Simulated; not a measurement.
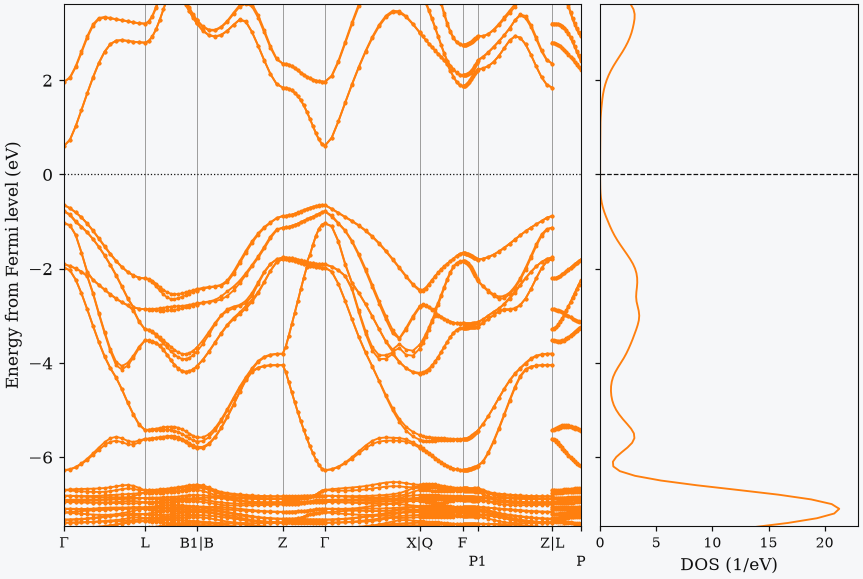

Band structure and density of states. Energies are counted from the Fermi level. The DOS curve is built from the levels of the k mesh with Gaussians 0.55 eV wide, which also blur the band edges; ripples of that width can come from the mesh.

**Which Bravais lattice do the labels of the path belong to?**

A rhombohedral lattice: the path Γ–L–B1|B–Z–Γ–X|Q–F–P1–Z|L–P runs through the special points of its Brillouin zone.

Input of the run:

```yaml
crystal:
  lattice:
    - [1.9537496344, 1.1279978773, 6.383653157]
    - [-1.9537496344, 1.1279978773, 6.383653157]
    - [0.0, -2.2559957547, 6.383653157]
  atoms:
    - { symbol: Se, position: [0.62452694, 0.62452694, 0.62452694] }
    - { symbol: Zn, position: [0.49637739, 0.49637739, 0.49637739] }
    - { symbol: Zn, position: [0.00374386, 0.00374386, 0.00374386] }
    - { symbol: S, position: [0.12535081, 0.12535081, 0.12535081] }
hamiltonian:
  xc: pbesol
  pseudopotentials: { kind: paw_fr }
magnetization:
  noncollinear: true
  spin_orbit: true
kpoints:
  mp_grid: { grid: [8, 8, 8] }
  band_path:
    path:
      - [[0.0, 0.0, 0.0], [0.5, 0.0, 0.0], [0.5, 0.1874821616, -0.1874821616]]
      - [[0.8125178384, 0.5, 0.1874821616], [0.5, 0.5, 0.5], [0.0, 0.0, 0.0], [0.3437410808, 0.0, -0.3437410808]]
      - [[0.6562589192, 0.3437410808, 0.0], [0.5, 0.5, 0.0], [0.6562589192, 0.6562589192, 0.1874821616], [0.5, 0.5, 0.5]]
      - [[0.5, 0.0, 0.0], [0.8125178384, 0.3437410808, 0.3437410808]]
    npoints: 14
scf:
  occupations: { method: fermi_dirac, width: 0.05 }
  n_extra_bands: 10
output:
  forces: true
  stress: true
  eigenvalues: true
  fatbands: false
```

System: Zn₂SeS, space group R3m, 4 atoms in the primitive cell.

Computed with an electronic-structure code: PBEsol, built-in PAW, spin-orbit coupling, no magnetisation, 8×8×8 k mesh, 420 eV cutoff, Fermi-Dirac smearing of 0.05 eV.

**Read off the fundamental gap and say whether it is direct.**

A semiconductor. The gap along this path is 1.26 eV and direct: both edges lie at Γ.

**What are the direct gaps at P1, Z and F?**

The direct gaps are 4.03 eV at P1, 2.73 eV at Z and 3.54 eV at F.

The PAW data sets were made with another functional. LDA, GGA and most meta-GGA functionals understate gaps. The cell comes from a database of computed structures, and whether it is the stable form of this composition wasn't checked. In reduced coordinates of the cell that was run, L is (0.5, 0, 0), B1 is (0.5, 0.187, −0.187), B is (0.813, 0.5, 0.187), Z is (0.5, 0.5, 0.5), X is (0.344, 0, −0.344), Q is (0.656, 0.344, 0), F is (0.5, 0.5, 0), P1 is (0.656, 0.656, 0.187) and P is (0.813, 0.344, 0.344).

A run of the PBEsol band structure with spin-orbit coupling behind this (4 atoms in its input) took 82 s of wall time on 2 threads of AMD EPYC 7R43 (Zen 3), with a peak memory of 0.99 GiB. The command was `dft run input.yaml --threads 2 --pin off --max-ram 5632MiB --backend cpu --events-out ev --progress --plain --runs-dir out`. The host was shared, and the program was a development build.
